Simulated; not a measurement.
# GeS2 (P4_2/nmc): reference runs

Aim: a first look at GeS2 with PBE, on the cell as given and on a disturbed one.

Program: an electronic-structure code. These are calculated values, not measurements. Logs are shortened: lines on timing, memory, paths and dates and some standing lists are left out, and cuts for length are marked.

## 1. Starting point

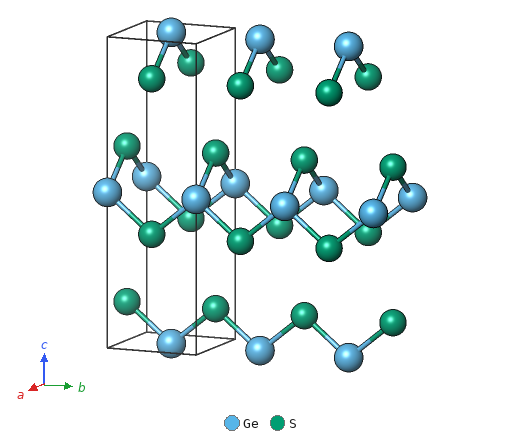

The structure, seen slightly off an axis (germanium blue, sulfur teal).

Measurements of this composition are mostly on another form, of space group No. 14.

## 2. Single point, PBE

The input, input.yaml:

```yaml
crystal:
  lattice:
    - [3.48734955, 0.0, 0.0]
    - [0.0, 3.48734955, 0.0]
    - [0.0, 0.0, 11.38042621]
  atoms:
    - { symbol: Ge, position: [0.5, 0.5, 0.0] }
    - { symbol: Ge, position: [0.0, 0.0, 0.5] }
    - { symbol: S, position: [0.5, 0.0, 0.12345634] }
    - { symbol: S, position: [0.5, 0.0, 0.62345634] }
    - { symbol: S, position: [0.0, 0.5, 0.37654366] }
    - { symbol: S, position: [0.0, 0.5, 0.87654366] }
hamiltonian:
  xc: pbe
  pseudopotentials: { kind: paw }
kpoints:
  mp_grid: { grid: [8, 8, 3] }
scf:
  occupations: { method: fermi_dirac, width: 0.05 }
output:
  forces: true
  stress: true
  eigenvalues: true
  write_density: true
  write_potential: true
  elf: true
  volumetric_format: npy
```

Potentials or basis: built-in PAW.

Command:

```
$ dft run input.yaml --threads 2 --pin off --max-ram 5120MiB --backend cpu --events-out ev --progress --plain --runs-dir out
```

The log of the run:

```text
Warning: RAYON_NUM_THREADS=2 ignored (pool sized by the plan → 2); use --threads N
Engine: dft, aarch64-unknown-linux-gnu
Pseudopotentials: kind: paw
Pseudopotential: Ge, paw, valence charge 14, recommended cutoff 420 eV (normal), Ge.paw
Pseudopotential: S, paw, valence charge 6, recommended cutoff 420 eV (normal), S.paw
Functional definition: PBE
  parameter kappa = 0.804
  parameter beta = 0.06672455060314922
  exchange = pbe_x(kappa = kappa, mu = beta*pi^2/3)
  correlation = pbe_c(beta = beta)
Crystal: 6 atoms, lattice volume = 138.404 Å³
Basis set: ecut = 420 eV, 2667 PW (Γ), exchange–correlation on 48×48×160 points (8 copies of the dense FFT grid, shifted against one another)
Bands: 32, of which v1, the nominal top of the filled ones, is band 26 counted from 1 (25 counted from 0)
Symmetry: 16 space group operations
Space group: P42/nmc (ITA 137), of the structure as read, at distance tolerance 5.2e-5 Å
k-points: 30 of 192
Non-local potential: Ge, projectors of the file, l = 0: 2, l = 1: 2, l = 2: 3, l = 3: 1
Non-local potential: S, projectors of the file, l = 0: 2, l = 1: 2, l = 2: 2
PAW form: soft (Blöchl's): semilocal exchange-correlation on the pseudo side does not see the compensation charge
PAW one-centre angular grid: Ge, 590 points (default); XC on 64 Gauss nodes
PAW one-centre angular grid: S, 110 points (default); XC on 64 Gauss nodes
Initial density: superposition of atomic densities (neutral atoms: chi_scale 0, normalization atom), corrected by the library's trained network
Initial wavefunctions: pseudopotential atomic-orbital guess
Functional: x = pbe(κ = 0.804, μ = 0.2195149727645171), c = pbe(β = 0.06672455060314922)
SCF iter   1: F=—  HF=-12199.851063 eV  |F-HF|=—  |Δ(HF+E_count)|=         —  Δρ=1.16e-3  dr2=9.15e-4  ethr=1.77e-3  ⟨swp⟩=6.4  Hψ=4285  notcnv=0
preconditioner: auto → Resta (q_TF=auto, 2.318 Å⁻¹)  ε∞=4.5  [insulator: Δε(μ)=1.128 eV  Ē_g=9.567 eV  σ=0.050 eV  W_gap=1.00  n_scr=28 (ndim 8)  ℏωp=17.9 eV  f_vac=0.026  D(μ)=0.00/eV (n_scr^D=0)  ε∞_Penn≈4.5]
SCF iter   2: F=—  HF=-12199.849139 eV  |F-HF|=—  |Δ(HF+E_count)|=   1.92e-3  Δρ=6.37e-4  dr2=3.51e-4  ethr=1.76e-6  ⟨swp⟩=2.0  Hψ=2001  notcnv=0
SCF iter   3: F=—  HF=-12199.849381 eV  |F-HF|=—  |Δ(HF+E_count)|=   2.42e-4  Δρ=2.82e-4  dr2=7.44e-5  ethr=6.75e-7  ⟨swp⟩=2.0  Hψ=1572  notcnv=0
SCF iter   4: F=—  HF=-12199.850064 eV  |F-HF|=—  |Δ(HF+E_count)|=   6.83e-4  Δρ=8.73e-5  dr2=6.99e-6  ethr=1.43e-7  ⟨swp⟩=2.0  Hψ=1406  notcnv=0
SCF iter   5: F=—  HF=-12199.850064 eV  |F-HF|=—  |Δ(HF+E_count)|=   3.91e-7  Δρ=3.78e-5  dr2=1.21e-6  ethr=1.34e-8  ⟨swp⟩=2.0  Hψ=1694  notcnv=0
SCF iter   6: F=-12199.850065 eV  HF=-12199.850064 eV  |F-HF|=6.63e-8  |Δ(HF+E_count)|=   5.43e-7  Δρ=4.47e-6  dr2=3.57e-8  ethr=1.92e-10  ⟨swp⟩=8.2  Hψ=6767  notcnv=0
SCF 1 converged in 6 iterations: F = -12199.850065 eV  dr2 = 3.57e-8
SCF converged after 6 iterations
Free energy (F): -12199.850065 eV
Harris-Foulkes:  -12199.850064 eV  (|F-HF|=6.63e-8)
Internal energy: -12199.850064 eV  (E = F + TS)
E sigma→0 (E₀):  -12199.850064 eV
Entropy (-TS):   -0.000001 eV (-0.000 meV/atom)
Fermi energy:    5.816882 eV
--- Per-component energies (eV) ---
  E_band       = -420.241699
  E_kinetic    = 647.959709
  E_local      = -6631.588443  (includes V_loc(G=0)·N_el)
  E_nonlocal   = 956.676222
  E_hartree    = 2867.926301
  E_xc         = -537.496949
  E_vxc        = -476.226128  (∫ρ·V_xc dr)
  E_paw        = -6445.431315  (= ΣΔE_a)
  E_vpaw       = -652.916270  (= ΣTr[D̂ρ^β])
  E_aug_tail   = 0.000541  (compensation charges beyond the density's cutoff)
  E_ewald      = -3057.896131
  E_smearing   = -0.000001  (= −TS)
  E_closure    = -0.000000  (closes the sum)
  Σ components = -12199.850065   (vs F -12199.850065, Δ=0.00e0)
--- Forces (eV/Å), atoms counted from 1 ---
  atom   1  Ge     0.00000000     0.00000000     0.00000000
  atom   2  Ge     0.00000000     0.00000000    -0.00000000
  atom   3  S      0.00000000     0.00000000     0.31414477
  atom   4  S      0.00000000     0.00000000     0.31414477
  atom   5  S      0.00000000     0.00000000    -0.31414477
  atom   6  S      0.00000000     0.00000000    -0.31414477
  max |Σ_I F_I| component: 5.55e-17 eV/Å
--- Stress (GPa, compression-positive) ---
        2.235256       0.000000       0.000000
        0.000000       2.235256       0.000000
        0.000000       0.000000       3.081745
  P = ⅓ Tr σ = 2.5174 GPa (25.174 kbar)
--- Band table (eV; the first three rows and the last of 30) ---
  k-point 0: bands = ["-19.9178", "-19.9178", "-19.9050", "-19.9050", "-19.9050", "-19.9050", "-19.8838", "-19.8838", "-19.8368", "-19.8368", "-9.6696", "-9.5367", "-7.6697", "-7.3560", "-1.3204", "-0.4058", "1.9710", "1.9710", "2.0922", "2.0922", "2.3512", "3.9727", "4.6157", "4.6157", "4.9249", "4.9249", "6.3015", "7.0590", "7.2352", "7.3178", "10.8042", "10.8042"]
  k-point 1: bands = ["-19.9178", "-19.9178", "-19.9050", "-19.9050", "-19.9050", "-19.9050", "-19.8838", "-19.8838", "-19.8368", "-19.8368", "-9.6391", "-9.5729", "-7.5905", "-7.4340", "-1.1278", "-0.6824", "1.9818", "1.9818", "2.0796", "2.0796", "2.7503", "3.5275", "4.6548", "4.6548", "4.8844", "4.8844", "6.6249", "7.0706", "7.1182", "7.2469", "10.9136", "10.9136"]
  k-point 2: bands = ["-19.9166", "-19.9166", "-19.9055", "-19.9055", "-19.9049", "-19.9048", "-19.8827", "-19.8826", "-19.8378", "-19.8378", "-9.5397", "-9.4100", "-7.6083", "-7.3150", "-1.3679", "-0.7016", "1.2210", "1.4844", "2.0433", "2.1585", "2.5017", "3.7147", "4.3107", "4.3942", "4.6778", "4.9676", "6.7137", "7.1809", "8.1186", "8.1493", "10.5997", "10.6900"]
  k-point 29: bands = ["-19.9237", "-19.9237", "-19.9237", "-19.9237", "-19.8710", "-19.8710", "-19.8643", "-19.8643", "-19.8518", "-19.8518", "-6.9143", "-6.9143", "-6.9095", "-6.9095", "-4.2803", "-4.2803", "-0.0754", "-0.0754", "1.8665", "1.8665", "1.9691", "1.9691", "2.2534", "2.2534", "3.3812", "3.3812", "7.2474", "7.2474", "8.1813", "8.1813", "8.7384", "8.7384"]
```

Wall time 5.1 s (2 threads of Arm Neoverse V1, shared host); peak memory 0.43 GiB.

What came out:

| Property | Result |
| --- | --- |
| Free energy | -12199.8501 eV |
| Pressure | 2.5 GPa |
| Largest force | 0.314 eV/Å |
| Band gap on the k mesh | 1.13 eV, indirect (least direct gap 1.38 eV) |

Forces on the atoms (eV/Å):
```
Ge   0.000  0.000  0.000
Ge   0.000  0.000  0.000
S    0.000  0.000  0.314
S    0.000  0.000  0.314
S    0.000  0.000 -0.314
S    0.000  0.000 -0.314
```

Levels at points of the mesh, in eV from the valence-band top:
| k point | band 23 | band 24 | band 25 | band 26 | band 27 | band 28 | band 29 | band 30 |
| --- | --- | --- | --- | --- | --- | --- | --- | --- |
| (0.00, 0.00, 0.00) | -0.55 | -0.55 | -0.25 | -0.25 | 1.13 | 1.89 | 2.07 | 2.15 |
| (0.00, -0.50, 0.00) | -1.73 | -1.73 | 0.00 | 0.00 | 1.68 | 1.68 | 4.44 | 4.44 |
| (-0.50, -0.50, 0.00) | -2.93 | -2.93 | -1.76 | -1.76 | 2.02 | 2.02 | 2.77 | 2.77 |

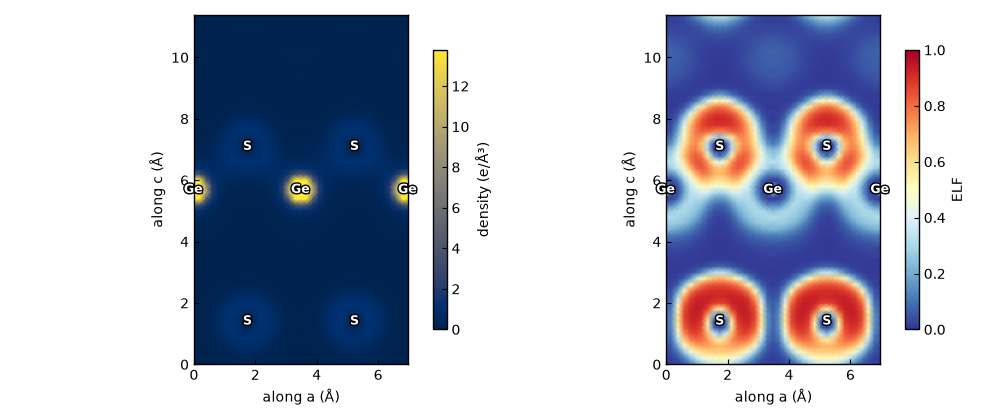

Density (left) and ELF (right) in the ac plane at y = 0.000 (fractional), which holds Ge and S. Only atoms in the plane are labelled; the density scale stops at 13.78 e/Å³. Both are smooth PAW fields of the valence electrons: close to the nuclei they are not physical.

Maxima of ELF: 0.94 beside S, off the lines to its neighbours, 0.9 Å from S; 0.84 on the S–Ge line, 0.9 Å from S.

Caveat: odd divisions of the mesh miss points on the zone boundary, where band edges often lie, so the gap on the mesh can be too wide; this functional lacks dispersion, which binds the layers, so pressure and spacing across them come out too large.

## 3. Single point, PBE (atoms moved at random, drawn with an rms of 0.05 Å)

The input, input.yaml:

```yaml
crystal:
  lattice:
    - [3.48734955, 0.0, 0.0]
    - [0.0, 3.48734955, 0.0]
    - [0.0, 0.0, 11.38042621]
  atoms:
    - { symbol: Ge, position: [0.494374, 0.501887, -0.001662] }
    - { symbol: Ge, position: [-0.000748, -0.017576, 0.503025] }
    - { symbol: S, position: [0.502651, 0.005402, 0.125941] }
    - { symbol: S, position: [0.497693, 0.00793, 0.626225] }
    - { symbol: S, position: [-0.00618, 0.496433, 0.375953] }
    - { symbol: S, position: [-0.005295, 0.512761, 0.877975] }
hamiltonian:
  xc: pbe
  pseudopotentials: { kind: paw }
kpoints:
  mp_grid: { grid: [8, 8, 3] }
scf:
  occupations: { method: fermi_dirac, width: 0.05 }
output:
  forces: true
  stress: true
  eigenvalues: true
```

Potentials or basis: built-in PAW.

Command:

```
$ dft run input.yaml --threads 2 --pin off --max-ram 5120MiB --backend cpu --events-out ev --progress --plain --runs-dir out
```

The log of the run:

```text
Warning: RAYON_NUM_THREADS=2 ignored (pool sized by the plan → 2); use --threads N
[... 9 set-up lines as earlier in the session ...]
Crystal: 6 atoms, lattice volume = 138.404 Å³
Basis set: ecut = 420 eV, 2667 PW (Γ), exchange–correlation on 48×48×160 points (8 copies of the dense FFT grid, shifted against one another)
Bands: 32, of which v1, the nominal top of the filled ones, is band 26 counted from 1 (25 counted from 0)
Symmetry: 1 space group operations
Space group: P1 (ITA 1), of the structure as read, at distance tolerance 5.2e-5 Å
k-points: 98 of 192 (time reversal used)
[... 3 set-up lines as earlier in the session ...]
[... 31 lines left out ...]
  E_vpaw       = -652.681998  (= ΣTr[D̂ρ^β])
  E_aug_tail   = 0.000570  (compensation charges beyond the density's cutoff)
  E_ewald      = -3070.903394
  E_smearing   = -0.000003  (= −TS)
  E_closure    = 0.000000  (closes the sum)
  Σ components = -12199.819155   (vs F -12199.819155, Δ=0.00e0)
--- Forces (eV/Å), atoms counted from 1 ---
  atom   1  Ge     0.03353151     0.09276651     1.05060555
  atom   2  Ge    -0.06171987     0.40001042    -0.50377075
  atom   3  S     -0.04706246    -0.07160350    -0.28295217
  atom   4  S      0.03607345    -0.06583708     0.30341932
  atom   5  S      0.02736484    -0.33070515     0.19726556
  atom   6  S      0.01180937    -0.02462845    -0.76450989
  max |Σ_I F_I| component: 5.76e-5 eV/Å
--- Stress (GPa, compression-positive) ---
        2.840738       0.008456      -0.072045
        0.008456       1.034538       0.376031
       -0.072045       0.376031       1.982603
  P = ⅓ Tr σ = 1.9526 GPa (19.526 kbar)
--- Band table (eV; the first three rows and the last of 98) ---
  k-point 0: bands = ["-19.9192", "-19.9113", "-19.9037", "-19.8982", "-19.8905", "-19.8849", "-19.8835", "-19.8670", "-19.8386", "-19.8266", "-9.6391", "-9.4762", "-7.6519", "-7.3244", "-1.3681", "-0.4393", "1.8309", "2.0489", "2.1672", "2.2569", "2.4033", "3.9667", "4.5421", "4.7070", "4.8606", "5.0360", "6.2670", "7.0053", "7.3216", "7.3918", "10.6905", "10.7523"]
  k-point 1: bands = ["-19.9192", "-19.9113", "-19.9037", "-19.8982", "-19.8905", "-19.8849", "-19.8835", "-19.8670", "-19.8386", "-19.8266", "-9.6158", "-9.5058", "-7.5709", "-7.4040", "-1.1734", "-0.7193", "1.8354", "2.0432", "2.1912", "2.2911", "2.7438", "3.5186", "4.5855", "4.7421", "4.8135", "4.9989", "6.5893", "6.9708", "7.2409", "7.3361", "10.7873", "10.8569"]
  k-point 2: bands = ["-19.9170", "-19.9111", "-19.9017", "-19.9000", "-19.8904", "-19.8865", "-19.8821", "-19.8658", "-19.8396", "-19.8276", "-9.5188", "-9.3570", "-7.5831", "-7.2762", "-1.3958", "-0.6895", "1.3996", "1.6528", "1.8958", "2.1125", "2.5141", "3.6850", "4.2552", "4.3232", "4.7731", "5.0822", "6.6103", "7.0691", "8.2177", "8.2693", "10.5377", "10.6344"]
  k-point 97: bands = ["-19.9315", "-19.9153", "-19.9094", "-19.9026", "-19.8711", "-19.8654", "-19.8547", "-19.8536", "-19.8513", "-19.8415", "-7.0854", "-6.9611", "-6.7721", "-6.7151", "-4.2665", "-4.1683", "-0.0436", "-0.0097", "1.8318", "1.8459", "1.9883", "1.9998", "2.2521", "2.3218", "3.3827", "3.3929", "7.1282", "7.2030", "8.0704", "8.1472", "8.6951", "8.8012"]
```

Wall time 18 s (2 threads of Arm Neoverse V1, shared host); peak memory 0.56 GiB.

What came out:

- Free energy: -12199.8192 eV
- Pressure: 2.0 GPa
- Largest force: 1.055 eV/Å
- Band gap on the k mesh: 0.94 eV, indirect (least direct gap 1.23 eV)

Forces on the atoms (eV/Å):
```
Ge   0.034  0.093  1.051
Ge  -0.062  0.400 -0.504
S   -0.047 -0.072 -0.283
S    0.036 -0.066  0.303
S    0.027 -0.331  0.197
S    0.012 -0.025 -0.765
```

Caveat: odd divisions of the mesh miss points on the zone boundary, where band edges often lie, so the gap on the mesh can be too wide.
